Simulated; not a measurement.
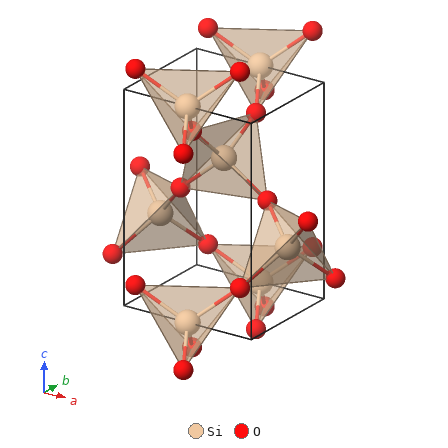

System: SiO₂, space group P6_422 (No. 181). The picture shows the cell.

Input file:
```
crystal:
  lattice:
    - [5.0802226892, 0.0, 0.0]
    - [-2.5401113446, 4.3996019058, 0.0]
    - [0.0, 0.0, 5.5583698988]
  atoms:
    - { symbol: Si, position: [0.0, 0.5, 0.3333333333] }
    - { symbol: Si, position: [0.5, 0.5, 0.6666666667] }
    - { symbol: Si, position: [0.5, 0.0, 0.0] }
    - { symbol: O, position: [0.5845091951, 0.7922545976, 0.8333333333] }
    - { symbol: O, position: [0.7922545976, 0.5845091951, 0.5] }
    - { symbol: O, position: [0.7922545976, 0.2077454024, 0.1666666667] }
    - { symbol: O, position: [0.4154908049, 0.2077454024, 0.8333333333] }
    - { symbol: O, position: [0.2077454024, 0.4154908049, 0.5] }
    - { symbol: O, position: [0.2077454024, 0.7922545976, 0.1666666667] }
basis:
  ecutwfc: 420
kpoints:
  mp_grid: { grid: [6, 6, 4] }
hamiltonian:
  xc: pbesol
scf:
  occupations: { method: fixed }
output:
  eigenvalues: true
phonons:
  method: dfpt
  dielectric: true
  rigid_motions: translations
  eigenvectors: true
  qmesh: [3, 3, 2]
  temperatures: { t_max: 1000, t_step: 100 }
  qpath:
    path:
      - [[0.0, 0.0, 0.0], [0.5, 0.0, 0.0], [0.33333333, 0.33333333, 0.0], [0.0, 0.0, 0.0], [0.0, 0.0, 0.5], [0.5, 0.0, 0.5], [0.33333333, 0.33333333, 0.5], [0.0, 0.0, 0.5]]
      - [[0.5, 0.0, 0.5], [0.5, 0.0, 0.0]]
      - [[0.33333333, 0.33333333, 0.5], [0.33333333, 0.33333333, 0.0]]
    npoints: 8
```

Command:
```bash
dft run input.yaml --threads 4 --pin off --max-ram 12288MiB --backend cpu --events-out ev --progress --plain --runs-dir out
```

Method: harmonic phonon frequencies at the irreducible points of a q mesh with atoms at rest in the given cell, q in fractions of the reciprocal cell vectors, no long-range term at q = 0, imaginary frequencies are negative, the first points where there are many; plane waves with PAW datasets. Level: PBEsol, no spin polarisation.

- wave cutoff: 420 eV
- k mesh: 6×6×4
- occupations: fixed
- pressure: 0 GPa
- phonon method: linear response
- q mesh: 3×3×2

Describe the result: the phonon frequencies at several wave vectors (in fractions of the reciprocal vectors of the given cell).

Imaginary modes appear at (0 0 0), (0 0 −0.5), (0 0.33 0) and (0 0.33 −0.5), the softest at 62.8i cm⁻¹, so the structure is dynamically unstable. The highest mode among the wave vectors computed lies at 1221.3 cm⁻¹, at (0 0 −0.5) (at the zone centre itself the field of polar modes is left out).

| at | frequency (cm⁻¹) |
| --- | --- |
| (0 0 0) | −62.8 |
| (0 0 0) | 0.0 |
| (0 0 0) | 0.0 |
| (0 0 0) | 0.0 |
| (0 0 0) | 73.6 |
| (0 0 0) | 73.6 |
| (0 0 0) | 232.2 |
| (0 0 0) | 232.2 |
| (0 0 0) | 343.0 |
| (0 0 0) | 373.7 |
| (0 0 0) | 373.7 |
| (0 0 0) | 387.1 |
| (0 0 0) | 388.3 |
| (0 0 0) | 388.3 |
| (0 0 0) | 395.5 |
| (0 0 0) | 416.6 |
| (0 0 0) | 659.3 |
| (0 0 0) | 659.3 |
| (0 0 0) | 757.5 |
| (0 0 0) | 763.2 |
| (0 0 0) | 763.2 |
| (0 0 0) | 1071.1 |
| (0 0 0) | 1071.1 |
| (0 0 0) | 1075.2 |
| (0 0 0) | 1095.9 |
| (0 0 0) | 1174.3 |
| (0 0 0) | 1174.3 |
| (0 0 −0.5) | −46.2 |
| (0 0 −0.5) | −46.2 |
| (0 0 −0.5) | 10.5 |
| (0 0 −0.5) | 182.3 |
| (0 0 −0.5) | 196.0 |
| (0 0 −0.5) | 196.0 |
| (0 0 −0.5) | 205.6 |
| (0 0 −0.5) | 221.8 |
| (0 0 −0.5) | 221.8 |
| (0 0 −0.5) | 321.0 |
| (0 0 −0.5) | 357.1 |
| (0 0 −0.5) | 398.6 |
| (0 0 −0.5) | 398.6 |
| (0 0 −0.5) | 428.4 |
| (0 0 −0.5) | 428.4 |
| (0 0 −0.5) | 521.8 |
| (0 0 −0.5) | 521.8 |
| (0 0 −0.5) | 747.3 |
| (0 0 −0.5) | 757.0 |
| (0 0 −0.5) | 757.0 |
| (0 0 −0.5) | 760.4 |
| (0 0 −0.5) | 1062.0 |
| (0 0 −0.5) | 1088.1 |
| (0 0 −0.5) | 1088.1 |
| (0 0 −0.5) | 1137.4 |
| (0 0 −0.5) | 1221.3 |
| (0 0 −0.5) | 1221.3 |
| (0 0.33 0) | −40.6 |
| (0 0.33 0) | 27.6 |
| (0 0.33 0) | 119.1 |
| (0 0.33 0) | 131.7 |
| (0 0.33 0) | 171.7 |
| (0 0.33 0) | 189.3 |
(the first 60 of 108 rows)

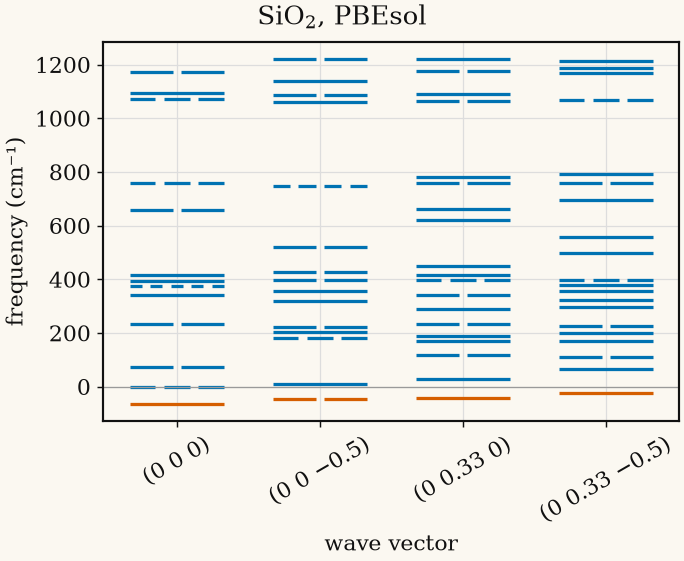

Imaginary frequencies are drawn as negative.

Note: phonon interpolation lacks quadrupole term; vibrations at or below zero.

The PBEsol phonon run behind this needed 8.3 min of wall time on 4 threads of Arm Neoverse V2, with a peak memory of 1.5 GiB. The host was shared, and the program was a development build.
